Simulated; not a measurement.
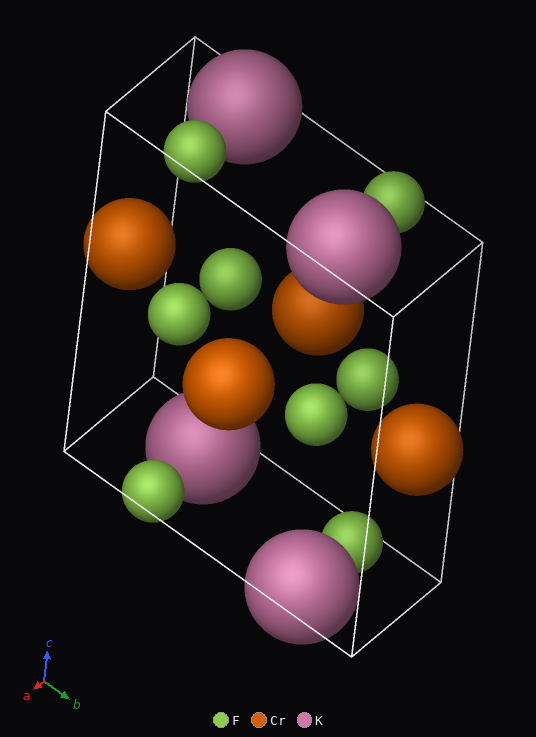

Drawn in the spheres-only manner and seen slightly off an axis. The edges of the simulation cell are marked.

```
CELL_PARAMETERS angstrom
-3.03632 3.03632 4.02446
3.03632 -3.03632 4.02446
3.03632 3.03632 -4.02446
ATOMIC_POSITIONS crystal
F 0.75000 0.25000 0.50000
F 0.25000 0.75000 0.50000
Cr 0.50000 0.00000 0.50000
Cr 0.00000 0.50000 0.50000
K 0.25000 0.25000 0.00000
K 0.75000 0.75000 0.00000
F 0.73200 0.23200 0.96400
F 0.23200 0.26800 0.50000
F 0.26800 0.76800 0.03600
F 0.76800 0.73200 0.50000
```

Results below were computed with DFT, PAW plane waves, r2SCAN; the settings were plane waves up to 500 eV, Brillouin-zone sampling on a 5×5×5 mesh, tetrahedron occupations, collinear spins. The state is ferromagnetic.

What does a Bader analysis give?

Answer. K +0.90 e; Cr +1.58 e; F -0.83 e. The transfer is large, as in an ionic solid.

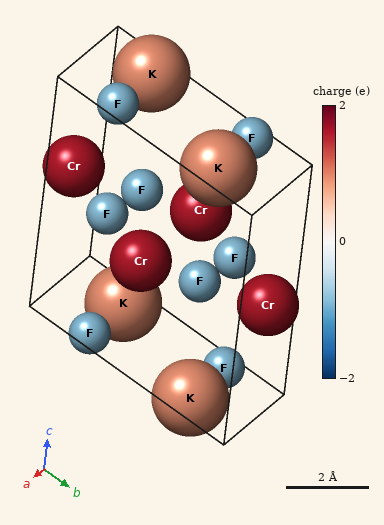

The atoms coloured by those charges.

Provenance: a structure as deposited in the Crystallography Open Database, scaled to 101.0 % of the listed volume; not relaxed. A calculation with the program used it as input.

The run behind this (10 atoms in its input) took 3.5 min of wall time on 2 threads (processor not recorded). The program was a development build.
